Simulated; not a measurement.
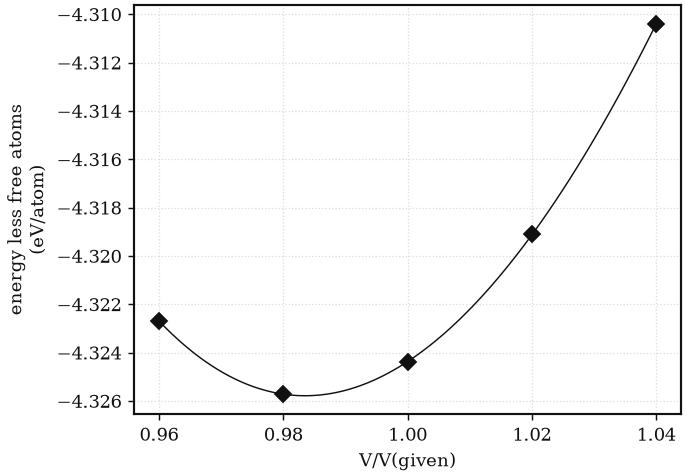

Plotted: energy less free atoms against V/V(given) for SbAs, space group R-3m (No. 166).

Structure:
```cif
data_structure
_symmetry_space_group_name_H-M 'P 1'
_symmetry_Int_Tables_number 1
_cell_length_a 4.2954
_cell_length_b 4.2954
_cell_length_c 4.2954
_cell_angle_alpha 55.885
_cell_angle_beta 55.885
_cell_angle_gamma 55.885
_cell_volume 50.69
loop_
_atom_site_label
_atom_site_type_symbol
_atom_site_fract_x
_atom_site_fract_y
_atom_site_fract_z
_atom_site_occupancy
Sb1 Sb 0.50000 0.50000 0.50000 1
As1 As 0.00000 0.00000 0.00000 1
```

How it was computed, with an electronic-structure code: periodic Kohn-Sham DFT of a crystal at fixed atoms, scaled to the stated factor times the given cell; pressure positive in compression, energy less spherical unpolarised free atoms. Level: PBE.

method all-electron LAPW; relativity scalar; k mesh 11×11×11; occupations Fermi–Dirac; smearing width 0.05 eV; basis error target 1 (meV/atom); nucleus Gaussian.

V(given) is 25.35 Å³/atom.

From this curve and the settings, what does the calculation give for the pressure at the same points?

The pressure falls from 1.702 GPa at V/V(given) 0.96 to −3.263 GPa at 1.04, and changes sign near 0.98.

```json
{"V/V(given)": "0.96", "pressure (GPa)": "1.702"}
{"V/V(given)": "0.98", "pressure (GPa)": "0.243"}
{"V/V(given)": "1.00", "pressure (GPa)": "-1.060"}
{"V/V(given)": "1.02", "pressure (GPa)": "-2.223"}
{"V/V(given)": "1.04", "pressure (GPa)": "-3.263"}
```

Note: no spin-orbit coupling on heavy atoms; the atomic fractions, and in a volume scan the shape, are frozen while scaling, which makes layered, chain and framework solids too stiff.

Timing: 5 timed runs behind this (inputs of 2 atoms) took 21 to 32 s of wall time each (median 25 s), on one thread of Intel Xeon Platinum 8488C (Sapphire Rapids). Launch command: `dft run input.yaml --threads 1 --pin off --max-ram 2048MiB --backend cpu --events-out ev --progress --plain --runs-dir out`. The hosts were shared, so the times are rough. The program was a development build.
